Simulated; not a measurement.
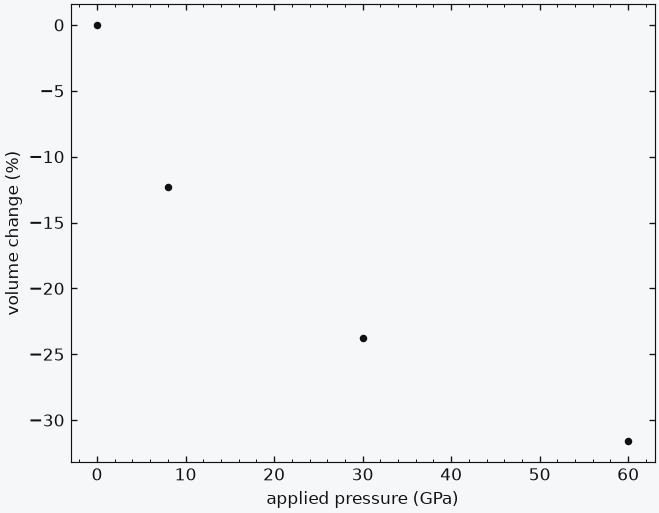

The figure shows the volume change against applied pressure for C, space group R-3m (No. 166).

Cell as given: a = 2.445 Å, b = 2.445 Å, c = 3.616 Å, α = 109.74°, β = 109.74°, γ = 60.00°; 2 atoms.

Method: volume, enthalpy and cell of a crystal along a series of hydrostatic pressures at zero temperature, keeping its symmetry; changes are against the given cell; the k mesh follows the cell and the gap; plane waves with PAW datasets, Γ-centred k mesh. Level: LDA, no spin polarisation.

wave cutoff 420 eV; occupations Gaussian; k mesh at zero pressure 14×14×8; smearing width at zero pressure 0.02 eV.

The points at applied pressure 3 GPa and 15 GPa are left out of the plot. What values does the calculation give there?

| applied pressure (GPa) | volume change (%) |
| --- | --- |
| 3 | −6.58 |
| 15 | −17.20 |

Keep in mind: a crossing between the sampled k points may be missed; coarse k mesh; far from the equilibrium volume.

Cost: 6 timed runs behind this (inputs of 2 atoms) took 20 to 87 s of wall time each (median 54 s), on one thread of AMD EPYC 9R45 (Zen 5) or virtual AMD Turin (Zen 5). Of these: LDA cell relaxation, 20 s. The hosts were shared, so the times are rough. The program was a development build.
